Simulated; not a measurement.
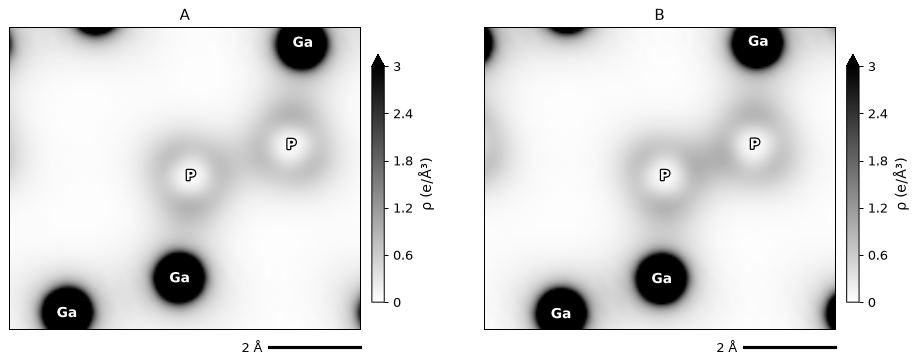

GaP. The valence pseudo-density of two cells that differ in size and shape, on the (101̄) plane of each (indices in the axes of the calculation cell), at one length scale and on one colour scale; one has 17.7 and the other 18.8 Å³ an atom.

Computed with DFT PBE, scalar-relativistic, plane waves, PAW.

The density is the valence pseudo-density of a PAW calculation; it isn't the true density close to the nuclei.

Which panel shows the smaller cell, and what does the compression change?

Panel B is the smaller cell, by 6 % in volume. From the larger cell to the smaller, the shortest Ga–P contact goes from 2.26 to 2.27 Å; P–P goes from 2.32 to 2.10 Å, and the density at its midpoint from 0.63 to 0.92 e/Å³; the pressure goes from 11 to 18 GPa.

PAW datasets: the set soft_1.

Cost: two timed runs behind this (PBE single point; inputs of 4 atoms) needed 10 s of wall time each, on one thread of Intel Xeon Platinum 8259CL (Skylake/Cascade Lake). The hosts were shared, and the program was a development build.
